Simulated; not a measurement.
# VSe2: what the fields show

The calculation's input:

```
crystal:
  lattice:
    - [3.2977066965, 0.0, 0.0]
    - [-1.6488533482, 2.8558977734, 0.0]
    - [0.0, 0.0, 5.9823483662]
  atoms:
    - { symbol: V, position: [0.0, 0.0, 0.0], spin: 2.0 }
    - { symbol: Se, position: [0.3333333333, 0.6666666667, 0.262774735] }
    - { symbol: Se, position: [0.6666666667, 0.3333333333, 0.737225265] }
basis:
  ecutwfc: 500
kpoints:
  mp_grid: { grid: [12, 12, 8] }
  band_path:
    path:
      - [[0.0, 0.0, 0.0], [0.5, 0.0, 0.0], [0.33333333, 0.33333333, 0.0], [0.0, 0.0, 0.0], [0.0, 0.0, 0.5], [0.5, 0.0, 0.5], [0.33333333, 0.33333333, 0.5], [0.0, 0.0, 0.5]]
      - [[0.5, 0.0, 0.5], [0.5, 0.0, 0.0]]
      - [[0.33333333, 0.33333333, 0.5], [0.33333333, 0.33333333, 0.0]]
    npoints: 14
hamiltonian:
  xc: r2scan
scf:
  occupations: { method: gaussian, width: 0.1 }
  n_extra_bands: 7
output:
  forces: true
  stress: true
  eigenvalues: true
  populations: true
  dos: { projected: true, de: 0.02, nscf_kmesh: { grid: [18, 18, 12] } }
  bader: true
  write_density: true
  write_potential: true
  elf: true
  volumetric_format: npy
magnetization:
  spin_polarized: true
```

Run with:

```sh
dft run input.yaml --threads 1 --pin off --max-ram 2560MiB --backend cpu --events-out ev --progress --plain --runs-dir out
```

Below, planes, directions and counts refer to the conventional cell (a = 3.30 Å, b = 3.30 Å, c = 5.98 Å, α = 90.00°, β = 90.00°, γ = 120.00°).

Space group P-3m1; computed pressure about 5 GPa in this cell; spin-polarised.

All numbers below come from DFT r2SCAN, scalar-relativistic, plane waves, PAW.

In a PAW calculation such maps are meaningful between the atoms, not at the nuclei.

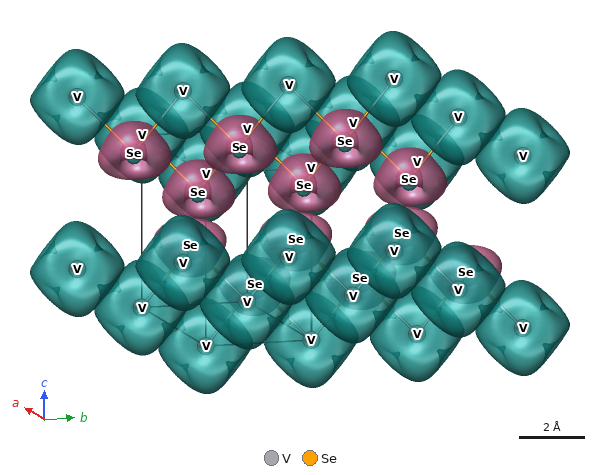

Figure 1. Isosurfaces of the spin density at +0.015 (teal) and −0.015 e/Å³ (pink), seen at an oblique angle. Sticks mark near contacts.

> Which atoms carry the moments, and with what signs?

The largest spin moments sit on V: +1.1 μB in one cell of 3 atoms, with smaller moments on Se (up to −0.10 μB): parallel main moments, as the calculation's own cell holds one site of this kind. The cell of the calculation (3 atoms) carries 1.0 μB of net spin moment.

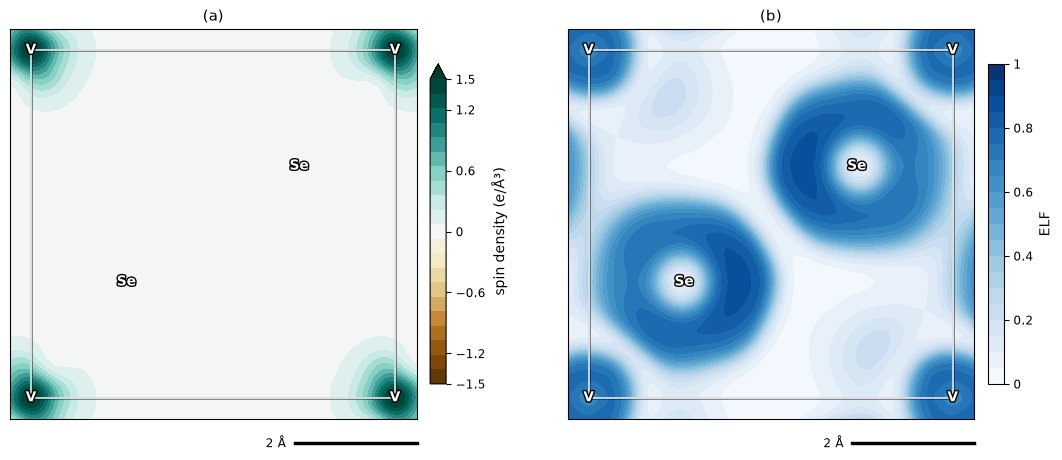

Figure 2. (a) spin density (up minus down); (b) ELF on the (110) plane of the conventional cell.

> Read the bonding off the picture.

The plane passes through V and Se nuclei. V–Se (2.47 Å): the ELF is about 0.55 at the midpoint. The features right at V lie inside the PAW spheres, where the map follows smoothed inner orbitals and isn't to be read closely.

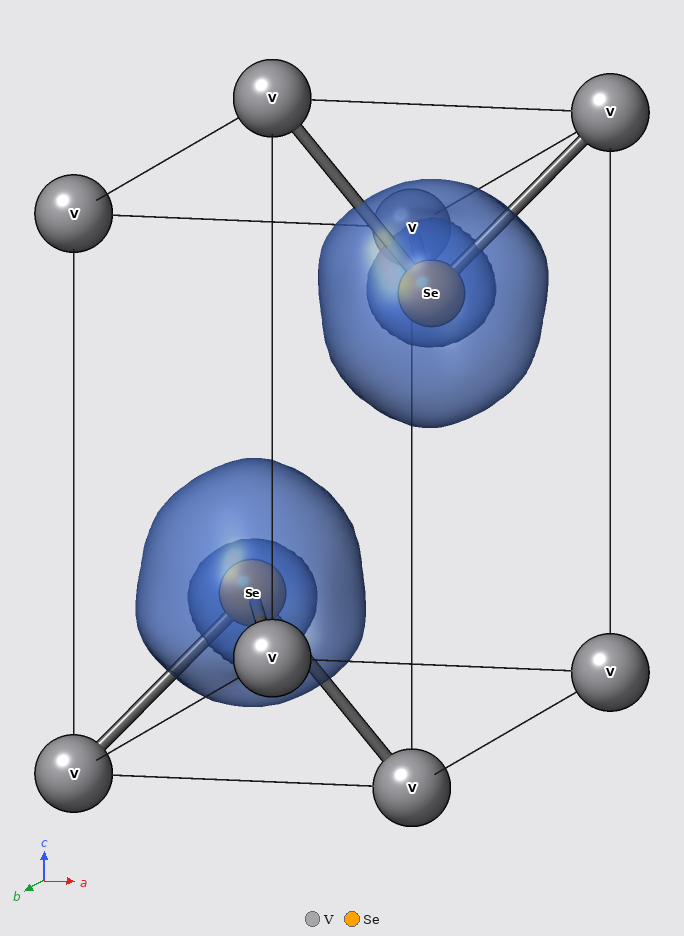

Figure 3. Isosurface of the ELF at 0.7 (blue), seen at an oblique angle. Only the valence region is drawn (cores and ρ < 0.01 e/Å³ removed). Sticks mark near contacts.

> What do the ELF domains correspond to?

The ELF exceeds this value in two regions wrapped around Se (the valence shell of each), counted in one cell of 3 atoms. Any copies at cell faces, edges or corners count once.

> Which way does charge flow, and how much by Bader's partition?

Electrons move from V towards Se. Bader charges: V +1.37 and Se −0.68 e.

> Does the calculation make it a metal, or give it a gap?

It has no gap at the Fermi level in this calculation; for some compounds with open d or f shells that is a failure of the functional, or of the magnetic order tried, and not a property.

The r2SCAN single point behind this (3 atoms in its input) took 2.8 min of wall time on one thread of Intel Xeon Platinum 8375C (Ice Lake), with a peak memory of 1 GiB. The host was shared, and the program was a development build.
